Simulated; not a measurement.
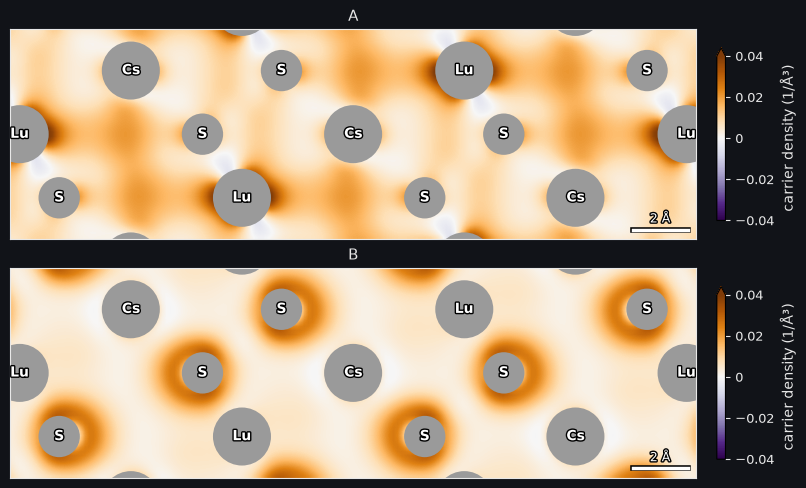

CsLuS2, doped once with holes and once with electrons (0.25 e in the calculation's cell of 4 atoms, uniform background, atoms fixed). Each panel shows the carrier's density (positive where it sits) on the (110) plane of the conventional cell; grey discs cover the cores. Cores are masked to 1.0 Å (Cs), 1.0 Å (Lu) and 0.7 Å (S). This is very heavy doping.

Space group R-3m. The cell comes from a database of computed structures, not from a measurement.

The calculation used DFT PBE, scalar-relativistic, plane waves, PAW.

Question: Which panel shows the hole and which the electron?

Answer: A is the electron: outside the cores it is densest at the edge of the masked core of Lu; it divides as S about 45 %, Cs about 35 % and Lu about 15 %. B is the hole: outside the cores it is densest at the edge of the masked core of S; it divides as S about 75 %, Cs about 20 % and Lu about 10 %. Shares are sums over atomic cells sized by the Bader volumes, which fill 30 % (Cs), 15 % (Lu) and 55 % (S) of the cell, so only an excess over these marks a preference; they are shares of the net change, screening included, and the band-edge orbitals themselves can be more concentrated.

Run times: 2.1 min (electron) and 110 s (hole), on 1 thread of Arm Neoverse N1, with other jobs on the host.
